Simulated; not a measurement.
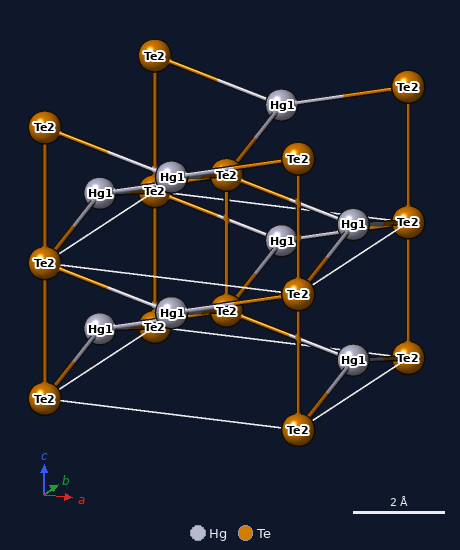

The starting point is a symmetric starting cell of HgTe. Style: ball-and-stick. Shown: the conventional cell (2 times the calculation's cell), repeated 1 × 1 × 2 with one cell outlined, from a free direction. Lengths and directions refer to the drawn axes.

These are results of DFT PBEsol, scalar-relativistic, plane waves, PAW, not measurements. Set-up: plane-wave cutoff 420 eV; k-point mesh 16 × 16 × 16; occupations gaussian; smearing width 0.1 eV; no spin polarisation.

Now this is done to it. The cell is strained by +3.4 % along c and +1.9 % across it (volume +7.3 %), the atoms keeping their fractional coordinates. No relaxation follows. The starting cell wasn't computed here and needn't be at equilibrium, so pressure and forces aren't due to the change alone.

### What is the effect?

The pressure is −5.5 GPa (not all of it need come from the change, since the unchanged cell can be under pressure at this level too). The principal stresses (compression positive) are −4.7 GPa along c and −5.9 GPa across it. All forces vanish by symmetry. Near-neighbour distances before and after: Te–Te 3.119 → 3.225 Å, Hg–Te 3.144 → 3.206 Å. The space group stays I-4m2 (No. 119).

Drawn alike, the variant:

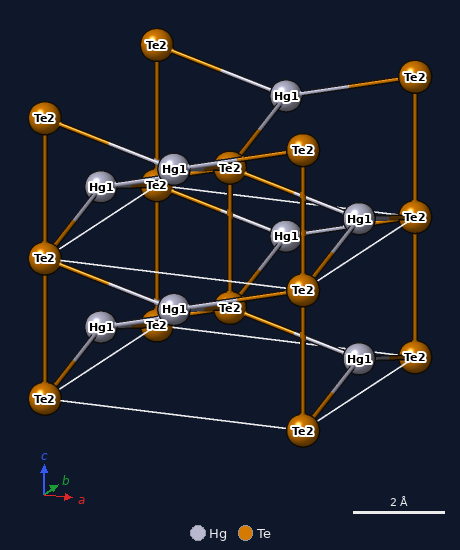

The PBEsol single point behind this (2 atoms in its input) took 88 s on one thread (processor not recorded). The command was `dft run input.yaml --threads 1 --pin off --max-ram 1331MiB --backend cpu --events-out ev --progress --plain --runs-dir out`. The program was a development build.
